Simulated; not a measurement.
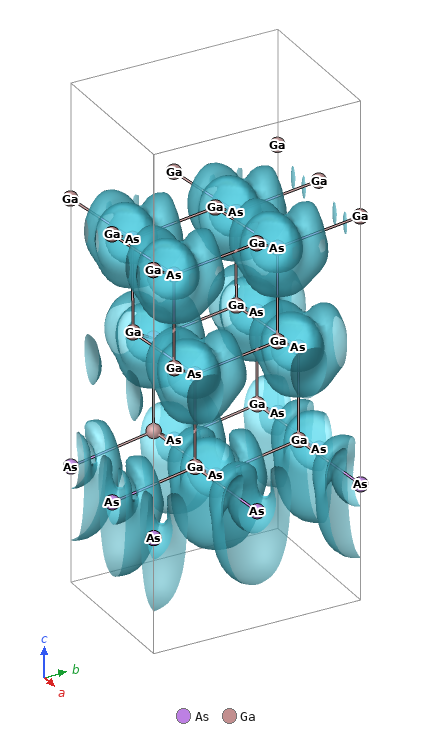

Figure 1: GaAs (slab). Isosurface of the ELF at 0.6 (cyan), seen slightly off an axis. Core shells and regions of very low density are left out. Sticks mark near contacts.

All numbers below come from DFT PBEsol, scalar-relativistic, plane waves, PAW.

In a PAW calculation such maps are meaningful between the atoms, not at the nuclei.

```yaml
crystal:
  lattice:
    - [8.00201, 0.00000, 0.00000]
    - [-2.00050, 3.46497, 0.00000]
    - [0.00000, 0.00000, 22.35031]
  atoms:
    - { symbol: As, position: [0.50000, 0.00000, 0.33557] }
    - { symbol: As, position: [0.00000, 0.00000, 0.33557] }
    - { symbol: Ga, position: [0.16667, 0.66667, 0.37211] }
    - { symbol: Ga, position: [0.66667, 0.66667, 0.37211] }
    - { symbol: As, position: [0.66623, 0.66531, 0.48676] }
    - { symbol: As, position: [0.16623, 0.66531, 0.48676] }
    - { symbol: Ga, position: [0.33297, 0.33207, 0.52028] }
    - { symbol: Ga, position: [0.83297, 0.33207, 0.52028] }
    - { symbol: As, position: [0.83144, 0.33070, 0.63605] }
    - { symbol: As, position: [0.33144, 0.33070, 0.63605] }
    - { symbol: Ga, position: [0.49792, 0.99718, 0.66745] }
    - { symbol: Ga, position: [0.99792, 0.99718, 0.66745] }
```

Question: Where are the electrons localised?

Answer: At this value the surface marks out six regions on As in which the atom's valence shell and bonds are merged, counted in one cell of 12 atoms. Counts are for one cell; the picture repeats the cell along the surface.

Values along some short contacts:
Ga–As (2.41 Å): the ELF peaks at about 0.75 between the atoms. Ga–As (2.56 Å): the ELF is about 0.65 at the midpoint.

Question: Metal or insulator at this level of theory?

Answer: It is gapless in this calculation (a metal or semimetal).

Time and hardware: the PBEsol relaxation behind this (12 atoms in its input) needed 2.8 min of wall time on 4 threads of Intel Xeon Platinum 8259CL (Skylake/Cascade Lake), with a peak memory of 2.3 GiB. Launch command: `dft run input.yaml --threads 4 --pin off --max-ram 10240MiB --backend cpu --events-out ev --progress --plain --runs-dir out`. The host was shared, and the program was a development build.
